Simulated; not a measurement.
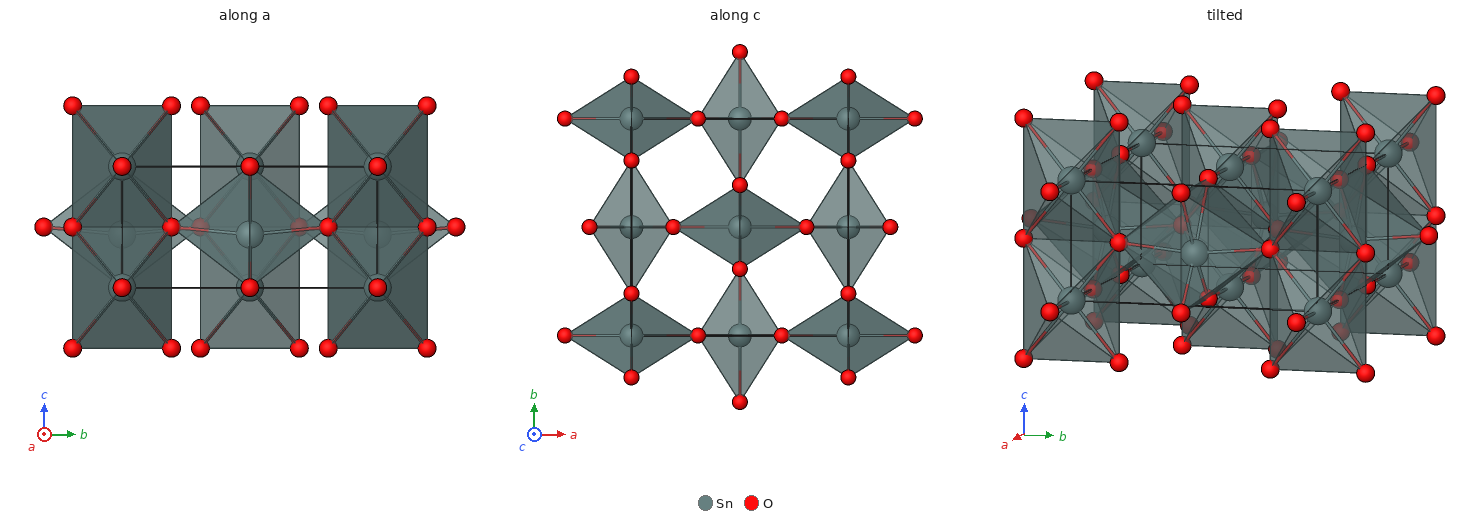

A polyhedral rendering, viewed along the a axis, along the c axis and slightly off an axis. The conventional unit cell is outlined; an atom on or near a face, edge or corner is repeated at each equivalent position. A few atoms beyond the faces are included. Cell: a = 6.827 Å, b = 6.827 Å, c = 3.238 Å, α = 90.00°, β = 90.00°, γ = 90.00°.

Give a description of the structure.

- Chemical formula SnO₂.
- The structure has Cmm2 (No. 35) symmetry and a base-centred orthorhombic lattice.
- One cell contains 4 Sn, 8 O, 12 atoms in all.
- The polyhedra are SnO6 octahedra; they share corners and edges.
- Around each Sn lie six O in a distorted octahedral arrangement at about 1.9 to 2.2 Å. Each O atom is coordinated by three Sn at about 1.9 to 2.2 Å.
- The bonds build a three-dimensional framework.

Its origin is a measured structure from the Crystallography Open Database. The cell was then strained or its atoms displaced on purpose. It went into a calculation with the program.

At this level of theory the run's own cell isn't at rest (force components up to 3.7 eV/Å), so its distances can differ from those at equilibrium, the more so the softer the solid.

The PBE single point behind this (6 atoms in its input) took 19 s (wall time) on 2 threads of AMD EPYC (Zen 3), with a peak memory of 0.42 GiB. Launch command: `dft run input.yaml --threads 2 --pin off --max-ram 5120MiB --backend cpu --events-out ev --progress --plain --runs-dir out`. The host was shared, so the time is rough. The program was a development build.
